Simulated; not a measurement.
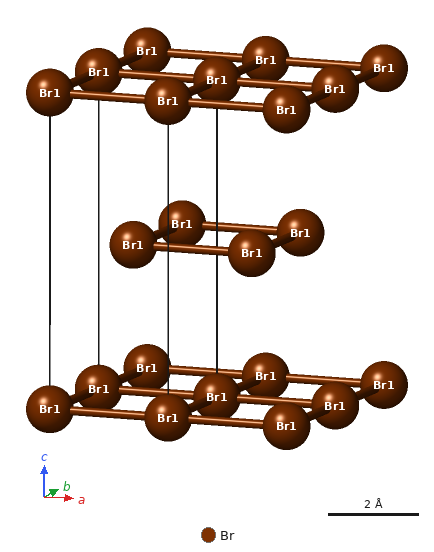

Reference structure: a symmetric starting cell of Br. The picture is a ball-and-stick view of the conventional cell (2 times the calculation's cell), repeated 2 × 2 × 1 with one cell outlined, seen slightly off an axis. Lengths and directions refer to the drawn axes.

Level of theory: DFT PBEsol, scalar-relativistic, plane waves, PAW. Settings: plane-wave cutoff 420 eV; k-point mesh 20 × 20 × 20; occupations gaussian; smearing width 0.1 eV; no spin polarisation.

Now this is done to it. The cell is strained by −1.1 % along c and −2.6 % across it (volume −6.1 %), the atoms keeping their fractional coordinates. No relaxation follows. The starting cell wasn't computed here and needn't be at equilibrium, so pressure and forces aren't due to the change alone.

Input
```yaml
crystal:
  lattice:
    - [-1.386936438, 1.386936438, 3.5393094845]
    - [1.386936438, -1.386936438, 3.5393094845]
    - [1.386936438, 1.386936438, -3.5393094845]
  atoms:
    - { symbol: Br, position: [0.0, 0.0, 0.0] }
basis:
  ecutwfc: 420
kpoints:
  mp_grid: { grid: [20, 20, 20] }
hamiltonian:
  xc: pbesol
scf:
  occupations: { method: gaussian, width: 0.1 }
output:
  forces: true
  stress: true
  eigenvalues: true
```

What is the effect?

Answer. The pressure is 1.9 GPa (not all of it need come from the change, since the unchanged cell can be under pressure at this level too). The principal stresses (compression positive) are 0.3 GPa along c and 2.7 GPa across it. All forces vanish by symmetry. Among the bonded contacts that change: Br–Br 2.847 → 2.774 Å. The space group stays I4/mmm (No. 139).

Drawn alike, the variant:

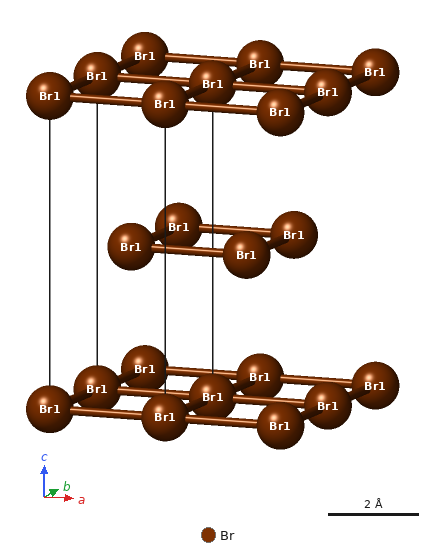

Limits of the set-up: an odd number of electrons was run without spin polarisation, which fails if the electron would localise.

Run time: the PBEsol single point behind this needed 4.7 s on one thread (processor not recorded). The program was a development build.
